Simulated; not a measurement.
Structure data:

```
CELL_PARAMETERS angstrom
3.27004 0.00000 0.00000
-1.63502 2.83194 0.00000
0.00000 0.00000 6.09557
ATOMIC_POSITIONS crystal
Ta 0.00000 0.00000 0.01060
Se 0.66667 0.33333 0.74391
S 0.33333 0.66667 0.24549
```

Q: Say what kind of structure these coordinates give.

A: It has the composition TaSeS. The symmetry is that of P3m1 (No. 156), on a primitive hexagonal lattice. In the cell are 1 Ta, 1 Se, 1 S, which makes 1 formula unit. Each Ta has three Se and three S in a distorted octahedral arrangement (2.49 Å to Se, 2.37 Å to S). Se is linked to three Ta in a trigonal pyramidal arrangement at 2.49 Å. S bonds to three Ta in a trigonal pyramidal arrangement at 2.37 Å. Not all metal-metal contacts are counted. The bonds build TaSeS layers parallel to (001).

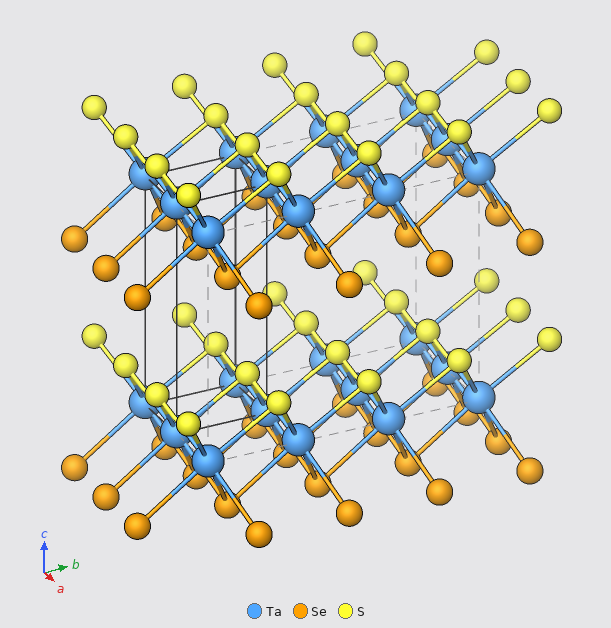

The crystal in a ball-and-stick representation, seen slightly off an axis. Solid lines give the conventional unit cell, repeated here 2×3×1 times. Some neighbours outside the box are added.

The cell started as a structure listed in the Materials Project. Earlier steps of the study may have refined or changed the cell and positions. It was set up as input for a calculation with the program.

Cost: the PBE single point behind this (3 atoms in its input) lasted 0.04 s of wall time on one thread (processor not recorded). The command was `dft run input.yaml --threads 1 --pin off --max-ram 1331MiB --backend cpu --events-out ev --progress --plain --runs-dir out`. The program was a development build.
